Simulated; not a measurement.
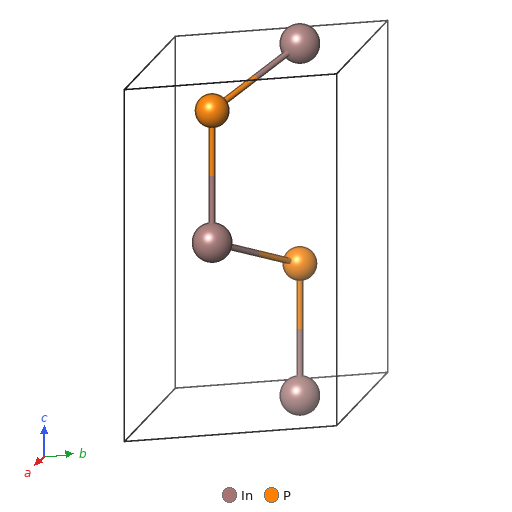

System: InP, space group P6_3mc (No. 186). The picture shows the conventional cell.

The cell holds 4 atoms.

Computed with an electronic-structure code: volume and cell lengths of one structure relaxed by several density functionals; plane waves with PAW datasets, Γ-centred k mesh. All runs: no spin polarisation.

occupations Gaussian; smearing width 0.02 eV.

The space group named is that of the starting cell.

Predict the volume by functional. The cases: PBE; LDA; PBE+D3(BJ).

LDA gives 24.72 Å³/atom, PBE+D3(BJ) 25.60 Å³/atom and PBE 26.45 Å³/atom. The gap on the k mesh, in eV, is 0.501 for PBE, 0.641 for LDA and 0.680 for PBE+D3(BJ).

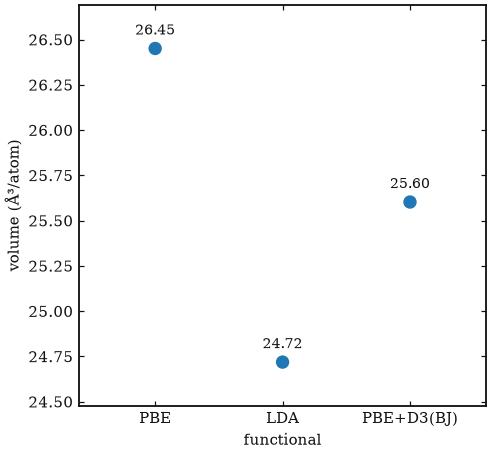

Limits of the calculation: a crossing between the sampled k points may be missed.

Run times: 3 of the runs behind this (inputs of 4 atoms) needed 41 to 92 s of wall time each, on one thread of Arm Neoverse V1 or Intel Xeon Platinum 8488C (Sapphire Rapids). The hosts were shared with other jobs. The program was a development build.
